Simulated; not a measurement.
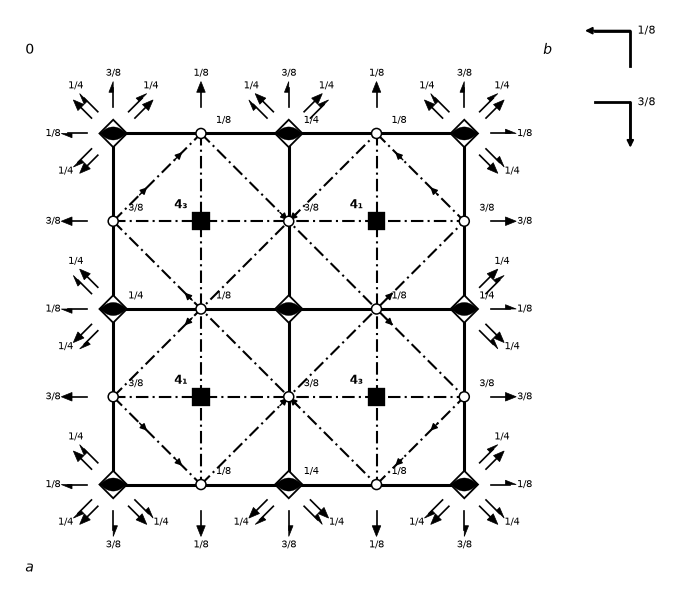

Symmetry elements of a space group, projected down c, computed from the operations of a computed or model structure of composition Mo2N.

Symbols follow the International Tables: origin at the upper left, the third axis towards the viewer; heavy, dashed, dotted, dash-dotted and dash-dot-dot lines are mirror, in-plane glide, out-of-plane glide, diagonal (n; with arrows d) and double (e) glide planes seen edge on; arrows at the rim are 2 (full head) and 2₁ (half head) axes in the plane; the corner sign is a plane parallel to the page; fractions are heights. Handed screw axes carry their printed symbol instead of tails.

Q: Identify the space group.

A: I4_1/amd, No. 141, origin choice 1; body-centred tetragonal, point group 4/mmm, 32 general positions a cell.

Q: List the elements shown.

A: −4 axes along c at (0, 0; inversion point at height 0), (0, 1/2; inversion point at height 1/4), (1/2, 0; inversion point at height 1/4), (1/2, 1/2; inversion point at height 0); 4₃ axes along c at (1/4, 1/4), (3/4, 3/4); 4₁ axes along c at (1/4, 3/4), (3/4, 1/4); inversion centres at (0, 1/4; c height 1/8), (0, 3/4; c height 1/8), (1/4, 0; c height 3/8), (1/4, 1/2; c height 3/8), (1/2, 1/4; c height 1/8), (1/2, 3/4; c height 1/8), (3/4, 0; c height 3/8), (3/4, 1/2; c height 3/8); d glide planes holding c and [1 1 0] or [−1 1 0]; mirror planes normal to a, at x = 0, 1/2; n glide planes normal to a, at x = 1/4, 3/4; mirror planes normal to b, at y = 0, 1/2; n glide planes normal to b, at y = 1/4, 3/4; a b glide plane normal to c at height 1/8; an a glide plane normal to c at height 3/8; 2 axes along [1 1 0] at heights 0, 1/4; 2 axes along [−1 1 0] at heights 0, 1/4; 2 axes along a at height 1/8; 2 axes along b at height 3/8; 2₁ axes along [1 1 0] at heights 0, 1/4; 2₁ axes along [−1 1 0] at heights 0, 1/4; 2₁ axes along a at height 3/8; 2₁ axes along b at height 1/8. Heights repeat every half period; positions are (a, b) fractions, modulo 1.

Run time: the PBE+D3(BJ) cell relaxation behind this (6 atoms in its input) needed 1.8 min (wall time) on one thread (processor not recorded). Launch command: `dft run input.yaml --threads 1 --pin off --max-ram 2560MiB --backend cpu --events-out ev --progress --plain --runs-dir out`. The program was a development build.
